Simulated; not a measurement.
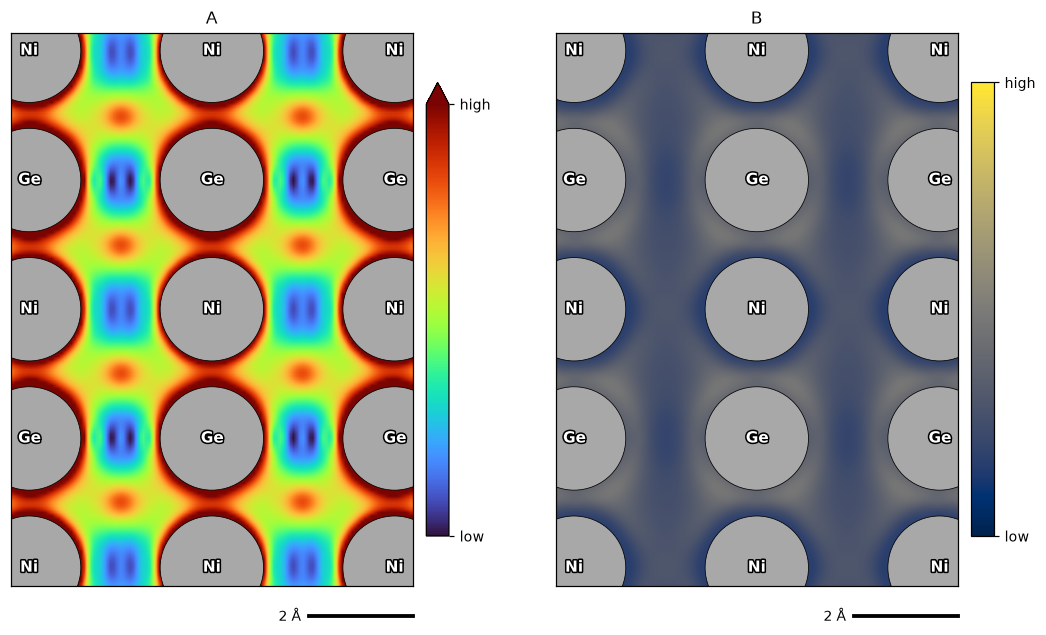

Ni₃Ge: 2 fields on the (001) plane of the calculation cell, with unlabelled colour scales. Grey discs cover the atomic cores.

Space group Pm-3m; a cell that goes back to a database of computed crystals (as listed there, or changed since), not necessarily the ambient phase; computed without spin polarisation.

All numbers below come from DFT r2SCAN, scalar-relativistic, plane waves, PAW.

Input

```
crystal:
  lattice:
    - [-3.5326169003, 0.0, 0.0]
    - [0.0, 3.5326169003, 3.5326169003]
    - [0.0, 3.5326169003, -3.5326169003]
  atoms:
    - { symbol: Ni, position: [0.5, 0.25, 0.75] }
    - { symbol: Ni, position: [0.5, 0.75, 0.25] }
    - { symbol: Ni, position: [0.0, 0.5, 0.0] }
    - { symbol: Ni, position: [0.0, 0.0, 0.5] }
    - { symbol: Ni, position: [0.5, 0.75, 0.75] }
    - { symbol: Ni, position: [0.5, 0.25, 0.25] }
    - { symbol: Ge, position: [1.0, 0.0, 0.0] }
    - { symbol: Ge, position: [1.0, 0.5, 0.5] }
basis:
  ecutwfc: 500
kpoints:
  mp_grid: { grid: [10, 8, 8] }
hamiltonian:
  xc: r2scan
scf:
  occupations: { method: gaussian, width: 0.15 }
output:
  forces: true
  stress: true
  eigenvalues: true
  write_density: true
  write_potential: true
  elf: true
  volumetric_format: npy
```

Command:

```sh
dft run input.yaml --threads 2 --pin off --max-ram 5120MiB --backend cpu --events-out ev --progress --plain --runs-dir out
```

### The panels show electron localisation function and valence pseudo-density in some order. Assign them.

Panel A: valence pseudo-density. Panel B: electron localisation function. From the grid: Ni–Ge (2.50 Å): ρ is about 0.36 e/Å³ halfway; the ELF is about 0.35 at the midpoint.

The r2SCAN single point behind this (8 atoms in its input) took 48 s of wall time on 2 threads of Intel Xeon Platinum 8375C (Ice Lake), with a peak memory of 1 GiB. The host was shared, and the program was a development build.
